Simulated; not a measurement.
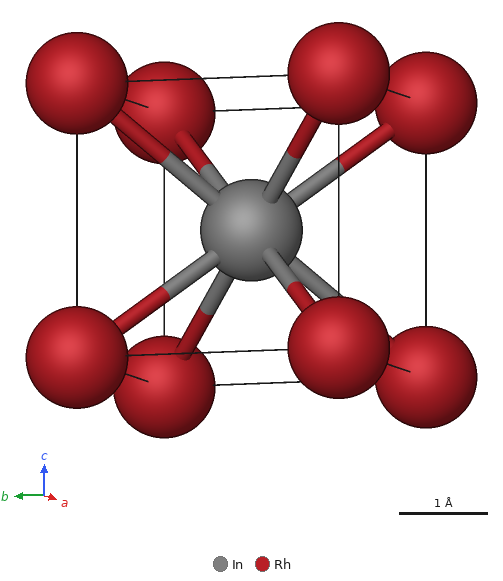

Phonons of solid InRh, space group Pm-3m (No. 221), at the zone centre. The picture is a ball-and-stick view of the cell of the calculation, seen from a free direction.

Theory: DFT LDA, scalar-relativistic, plane waves, PAW. (plane-wave cutoff 420 eV; k-point mesh 14 × 14 × 14; occupations fermi dirac; smearing width 0.15 eV; no spin polarisation)

The frequencies depend somewhat on the k-mesh and the smearing.

List the optical modes.

The calculation's cell holds 2 atoms, so there are 3 optical modes, in 1 level. The optical modes span T₁u. No level is unstable.

| level | symmetry | frequency (cm⁻¹) | activity |
| --- | --- | --- | --- |
| 1 | T₁u | 183 | infrared-active |

In this calculation the crystal has no gap, so free carriers would screen its infrared response.

The modes drawn as arrows (one member of each degenerate set):

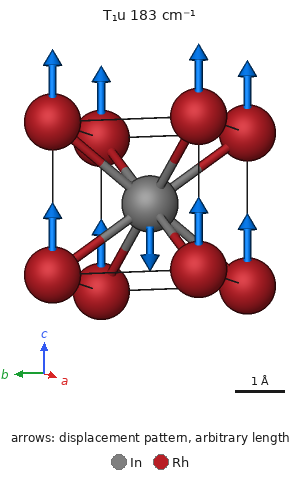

Time and hardware: a run of the LDA phonon calculation behind this took 55 s of wall time on one thread of Arm Neoverse V1, with a peak memory of 0.82 GiB. The host was shared, so the time is rough. The program was a development build.
